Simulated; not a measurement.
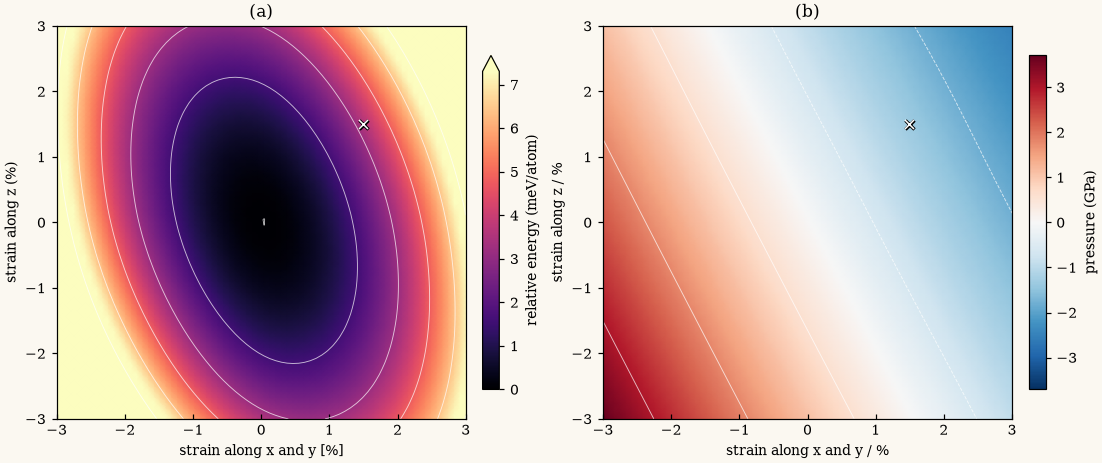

Li2Se (Fm-3m, No. 225; 3 atoms in the cell). The cell is strained homogeneously, by one strain along x and y and another along z, with fractional coordinates fixed (x, y and z along the cube axes). First axis: strain along x and y. Second axis: strain along z. The grid has 5 × 5 points. At 1 point there is no value. Points are written as (first, second). All energies are given in meV/atom relative to the lowest grid point. The reference cell is the one listed in the database, not relaxed at this level. The calculation used DFT PBE, scalar-relativistic, plane waves, PAW. Settings: cutoff 420 eV, k-mesh 8×8×8, gaussian smearing 0.05 eV, no spin polarisation.

Panel (a) is the energy; panel (b) is the computed pressure, in GPa.

Drawn: a smooth colour map with a few white contour lines, crosses at grid points without a value, one colour for all values above the top of the scale. Between grid points the surface is interpolated.

### How does the pressure vary over the map, and what is it at the lowest grid point?

It runs from −2.5 GPa at (3.0 %, 3.0 %) to 3.7 GPa at (−3.0 %, −3.0 %). At the lowest grid point, (0.0 %, 0.0 %), it is 0.0 GPa.
